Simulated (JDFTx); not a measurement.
**SnS₂: single-point calculation at one volume of an equation of state**

System: SnS₂ (3 atoms in the cell).
Method: Kohn-Sham DFT of a periodic cell, PBE, PseudoDojo-SR-PBE-0.5-standard, no spin polarisation (JDFTx 1.7.0 (patched build)).

The structure derives from an entry of the Crystallography Open Database. It belongs to a series of runs on one base structure; here: volume scaled by 1.06.

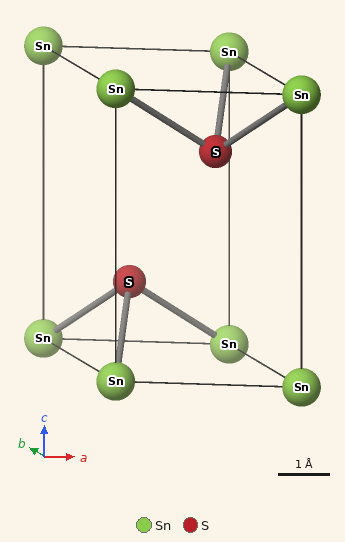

**Figure 1.** The structure as given in the input (ball-and-stick view of the cell of the calculation, seen slightly off an axis).

Key numbers

| quantity | value |
| --- | --- |
| outcome | converged |
| space group (tolerance 0.01 Å) | P-3m1 (164) |
| electrons treated | 26 |
| free energy | −2402.2057 eV |
| gap on the k-point mesh | 1.32 eV |
| pressure | −0.17 GPa |
| largest force (length of the vector) | 0.250 eV/Å |
| hardware | 1 thread of Arm Neoverse V1, 24 GiB of memory available, shared host |
| wall time | 4.4 min |
| peak memory | 0.28 GiB |

The input
```
lattice \
    7.0115851256    -3.5057925628     0.0000000000 \
    0.0000000000     6.0722108396     0.0000000000 \
    0.0000000000     0.0000000000    11.3063977789
coords-type Lattice
ion Sn     0.0000000000     0.0000000000     0.0000000000 1
ion S      0.6666666667     0.3333333333     0.7500000000 1
ion S      0.3333333333     0.6666666667     0.2500000000 1

ion-species pseudo/Sn.upf
ion-species pseudo/S.upf
elec-cutoff 36 288
elec-ex-corr gga-PBE
kpoint-folding 8 8 5
elec-smearing Fermi 0.0018374661
elec-n-bands 19
electronic-SCF nIterations 100 energyDiffThreshold 1e-09
electronic-minimize nIterations 30 energyDiffThreshold 1e-7
forces-output-coords Cartesian

dump-name run.$VAR
dump End Ecomponents EigStats BandEigs Kpoints Forces Stress
```

Run as:
```bash
jdftx -c 1 -i SnS2.in -o SnS2.out
```

Log
```
*************** JDFTx 1.7.0 (patched build) ***************

Input parsed successfully to the following command list (including defaults):
[... the input with its defaults ...]

---------- Setting up symmetries ----------

Found 24 point-group symmetries of the bravais lattice
Found 12 space-group symmetries with basis
Applied RMS atom displacement 3.30529e-10 bohrs to make symmetries exact.

---------- Initializing the Grid ----------
R =
[      7.01159     -3.50579            0  ]
[            0      6.07221            0  ]
[            0            0      11.3064  ]
unit cell volume = 481.379
G =
[   0.896115   0.517372         -0  ]
[          0    1.03474          0  ]
[          0         -0   0.555719  ]
Minimum fftbox size, Smin = [  56  56  88  ]
Chosen fftbox size, S = [  56  56  90  ]

---------- Initializing tighter grid for wavefunction operations ----------
R =
[      7.01159     -3.50579            0  ]
[            0      6.07221            0  ]
[            0            0      11.3064  ]
unit cell volume = 481.379
G =
[   0.896115   0.517372         -0  ]
[          0    1.03474          0  ]
[          0         -0   0.555719  ]
Minimum fftbox size, Smin = [  40  40  64  ]
Chosen fftbox size, S = [  40  40  64  ]

---------- Exchange Correlation functional ----------
Initalized PBE GGA exchange.
Initalized PBE GGA correlation.

---------- Setting up pseudopotentials ----------
Width of ionic core gaussian charges (only for fluid interactions / plotting) set to 0

Reading pseudopotential file 'pseudo/Sn.upf':
  'Sn' pseudopotential, 'PBE' functional
  Generated using ONCVPSP code by D. R. Hamann
  14 valence electrons, 3 orbitals, 6 projectors, 1001 radial grid points, with lMax = 2
    4D    l: 2   occupation: 10.0   eigenvalue: -0.949566
    5S    l: 0   occupation:  2.0   eigenvalue: -0.387678
    5P    l: 1   occupation:  2.0   eigenvalue: -0.135764
  Core radius for overlap checks: 2.33 bohrs.

Reading pseudopotential file 'pseudo/S.upf':
  'S' pseudopotential, 'PBE' functional
  Generated using ONCVPSP code by D. R. Hamann
  6 valence electrons, 2 orbitals, 6 projectors, 1001 radial grid points, with lMax = 2
    3S    l: 0   occupation:  2.0   eigenvalue: -0.634163
    3P    l: 1   occupation:  4.0   eigenvalue: -0.257567
  Core radius for overlap checks: 1.43 bohrs.

Initialized 2 species with 3 total atoms.

Folded 1 k-points by 8x8x5 to 320 k-points.

---------- Setting up k-points, bands, fillings ----------
Reduced to 40 k-points under symmetry.
Computing the number of bands and number of electrons
Calculating initial fillings.
nElectrons:  26.000000   nBands: 19   nStates: 40

----- Setting up reduced wavefunction bases (one per k-point) -----
average nbasis = 4968.028 , ideal nbasis = 4966.324

---------- Setting up ewald sum ----------
Optimum gaussian width for ewald sums = 2.603468 bohr.
Real space sum over 1521 unit cells with max indices [  6  6  4  ]
Reciprocal space sum over 2873 terms with max indices [  6  6  8  ]

---------- Allocating electronic variables ----------
Initializing wave functions:  linear combination of atomic orbitals
Note: number of bands (19) exceeds available atomic orbitals (17)
Sn pseudo-atom occupations:   s ( 2 )  p ( 2 )  d ( 10 )
S pseudo-atom occupations:   s ( 2 )  p ( 4 )
	FillingsUpdate:  mu: +0.299096210  nElectrons: 26.000000
LCAOMinimize: Iter:   0  F: -88.0935105422033331  |grad|_K:  5.062e-03  alpha:  1.000e+00
	FillingsUpdate:  mu: +0.263815970  nElectrons: 26.000000
LCAOMinimize: Iter:   1  F: -88.1695457057564909  |grad|_K:  3.812e-04  alpha:  3.685e-01  linmin: -3.318e-01  cgtest:  9.204e-01
LCAOMinimize: Encountered beta<0, resetting CG.
[... 5 lines of inner loops ...]
LCAOMinimize: Iter:   4  F: -88.1699894456165225  |grad|_K:  1.749e-06  alpha:  4.555e-01  linmin:  8.734e-05  cgtest:  3.201e-03
	FillingsUpdate:  mu: +0.262129468  nElectrons: 26.000000
LCAOMinimize: Iter:   5  F: -88.1699894604261942  |grad|_K:  1.111e-07  alpha:  6.708e-01  linmin:  1.615e-04  cgtest: -1.650e-03
LCAOMinimize: Converged (|Delta F|<1.000000e-06 for 2 iters).

-------- Electronic minimization -----------
Will mix electronic density at each iteration.
	FillingsUpdate:  mu: +0.262129468  nElectrons: 26.000000
	FillingsUpdate:  mu: +0.247763326  nElectrons: 26.000000
SCF: Cycle:  0   F: -88.211853826647015   dF: -4.186e-02   |Residual|: 1.200e-01   |deigs|: 9.712e-02
	FillingsUpdate:  mu: +0.242979271  nElectrons: 26.000000
SCF: Cycle:  1   F: -88.267433609835621   dF: -5.558e-02   |Residual|: 5.050e-02   |deigs|: 1.340e-02
	FillingsUpdate:  mu: +0.243395239  nElectrons: 26.000000
SCF: Cycle:  2   F: -88.279094294451525   dF: -1.166e-02   |Residual|: 1.617e-02   |deigs|: 6.532e-03
	FillingsUpdate:  mu: +0.245083650  nElectrons: 26.000000
SCF: Cycle:  3   F: -88.279283606254140   dF: -1.893e-04   |Residual|: 7.281e-03   |deigs|: 1.394e-03
	FillingsUpdate:  mu: +0.246152304  nElectrons: 26.000000
SCF: Cycle:  4   F: -88.279421618769035   dF: -1.380e-04   |Residual|: 2.523e-03   |deigs|: 1.710e-03
	FillingsUpdate:  mu: +0.246214093  nElectrons: 26.000000
SCF: Cycle:  5   F: -88.279427608137880   dF: -5.989e-06   |Residual|: 7.328e-04   |deigs|: 1.138e-04
	FillingsUpdate:  mu: +0.246362985  nElectrons: 26.000000
SCF: Cycle:  6   F: -88.279429931856413   dF: -2.324e-06   |Residual|: 4.184e-04   |deigs|: 1.748e-04
	FillingsUpdate:  mu: +0.246378719  nElectrons: 26.000000
SCF: Cycle:  7   F: -88.279430856308451   dF: -9.245e-07   |Residual|: 1.073e-04   |deigs|: 4.529e-05
	FillingsUpdate:  mu: +0.246375168  nElectrons: 26.000000
SCF: Cycle:  8   F: -88.279431167810458   dF: -3.115e-07   |Residual|: 9.430e-05   |deigs|: 2.353e-05
	FillingsUpdate:  mu: +0.246376697  nElectrons: 26.000000
SCF: Cycle:  9   F: -88.279431313120213   dF: -1.453e-07   |Residual|: 7.214e-05   |deigs|: 3.393e-05
	FillingsUpdate:  mu: +0.246376956  nElectrons: 26.000000
SCF: Cycle: 10   F: -88.279431384368252   dF: -7.125e-08   |Residual|: 4.564e-05   |deigs|: 2.030e-05
	FillingsUpdate:  mu: +0.246377612  nElectrons: 26.000000
SCF: Cycle: 11   F: -88.279431415377331   dF: -3.101e-08   |Residual|: 1.197e-05   |deigs|: 2.341e-05
	FillingsUpdate:  mu: +0.246377459  nElectrons: 26.000000
SCF: Cycle: 12   F: -88.279431432803122   dF: -1.743e-08   |Residual|: 7.040e-06   |deigs|: 1.924e-05
	FillingsUpdate:  mu: +0.246377651  nElectrons: 26.000000
SCF: Cycle: 13   F: -88.279431438232436   dF: -5.429e-09   |Residual|: 8.403e-06   |deigs|: 1.295e-05
	FillingsUpdate:  mu: +0.246377806  nElectrons: 26.000000
SCF: Cycle: 14   F: -88.279431442940378   dF: -4.708e-09   |Residual|: 4.184e-06   |deigs|: 1.514e-05
	FillingsUpdate:  mu: +0.246377830  nElectrons: 26.000000
SCF: Cycle: 15   F: -88.279431443976975   dF: -1.037e-09   |Residual|: 2.813e-06   |deigs|: 1.408e-05
	FillingsUpdate:  mu: +0.246378009  nElectrons: 26.000000
SCF: Cycle: 16   F: -88.279431444821697   dF: -8.447e-10   |Residual|: 2.349e-06   |deigs|: 1.594e-05
	FillingsUpdate:  mu: +0.246377898  nElectrons: 26.000000
SCF: Cycle: 17   F: -88.279431445011056   dF: -1.894e-10   |Residual|: 1.543e-06   |deigs|: 1.233e-05
SCF: Converged (|Delta E|<1.000000e-09 for 2 iters).

Setting wave functions to eigenvectors of Hamiltonian

# Stress tensor in Cartesian coordinates [Eh/a0^3]:
[  6.07863e-06            0            0  ]
[            0  6.07863e-06            0  ]
[            0            0  5.32329e-06  ]

# Ionic positions in lattice coordinates:
ion Sn   0.000000000000000   0.000000000000000   0.000000000000000 1
ion S   0.666666666666667   0.333333333333333   0.750000000000000 1
ion S   0.333333333333333   0.666666666666667   0.250000000000000 1

# Forces in Cartesian coordinates:
force Sn  -0.000000000000000   0.000000000000000   0.000000000000000 1
force S  -0.000000000000000   0.000000000000000   0.004862224608789 1
force S   0.000000000000000  -0.000000000000000  -0.004862224608789 1

# Energy components:
   Eewald =      -57.6555555213423645
       EH =       28.7562440047196120
     Eloc =      -78.9988381733020617
      Enl =      -19.6057516417402802
      Exc =      -28.3385246962958419
 Exc_core =       12.5748088132032265
       KE =       54.9881857766312692
-------------------------------------
     Etot =      -88.2794314381264655
       TS =        0.0000000068845877
-------------------------------------
        F =      -88.2794314450110562

IonicMinimize: Iter:   0  F: -88.279431445011056  |grad|_K:  2.292e-03
IonicMinimize: None of the convergence criteria satisfied after 0 iterations.

#--- Lowdin population analysis ---
# oxidation-state Sn +0.765
# oxidation-state S -0.318 -0.318

Dumping 'run.eigStats' ...
	eMin: -0.550032 at state 20 ( [ +0.000000 +0.500000 +0.400000 ] spin 0 )
	HOMO: +0.221664 at state 0 ( [ +0.000000 +0.000000 +0.000000 ] spin 0 )
	mu  : +0.246378
	LUMO: +0.270024 at state 20 ( [ +0.000000 +0.500000 +0.400000 ] spin 0 )
	eMax: +0.602852 at state 16 ( [ +0.000000 +0.375000 -0.400000 ] spin 0 )
	HOMO-LUMO gap: +0.048360
	Optical gap  : +0.059540 at state 0 ( [ +0.000000 +0.000000 +0.000000 ] spin 0 )
Done!
```

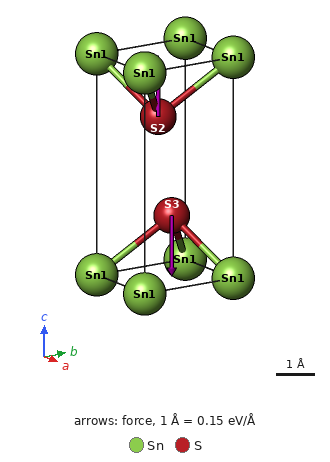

**Figure 2.** Forces on the atoms as pink arrows (ball-and-stick view of the cell of the calculation, seen slightly off an axis; atoms are numbered from 1 in the order of the input). The largest act on S2, S3 (0.25 eV/Å). The geometry is not a stationary point of this energy.
